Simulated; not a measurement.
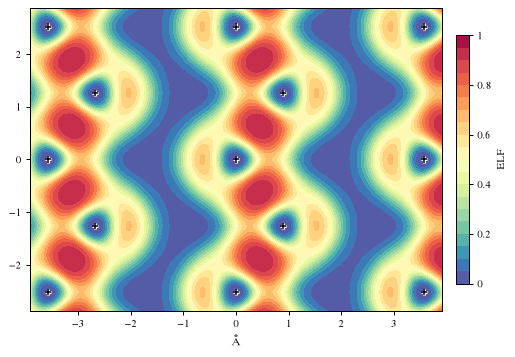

The ELF on a plane through atoms (crosses mark nuclei in the plane).

Level of theory: Kohn-Sham DFT of a periodic cell, PBE, all-electron PAW datasets made for the crystal.

Candidates:
A. C, a = 3.57 Å, b = 3.57 Å, c = 3.57 Å, α = 90.00°, β = 90.00°, γ = 90.00°. Space group Fd-3m.
B. GaN, a = 4.51 Å, b = 4.51 Å, c = 4.51 Å, α = 90.00°, β = 90.00°, γ = 90.00°. Space group F-43m; a cell that goes back to a database of computed crystals (as listed there, or changed since), not necessarily the ambient phase; computed pressure about 5 GPa in this cell.

Which candidate gave the map?

Candidate A: C on the (011) plane of the conventional cell, which holds C. C–C (1.54 Å): the ELF peaks at about 0.95 between the atoms, as expected for localised, covalent bonding.

Of two timed runs behind this (PBE single point; inputs of 2 atoms), the shorter took 3.5 s of wall time and the longer 5.4 s, on one thread of AMD EPYC 7R43 (Zen 3) or Intel Xeon at 2.5 GHz (Skylake/Cascade Lake). The hosts were shared, and the program was a development build.
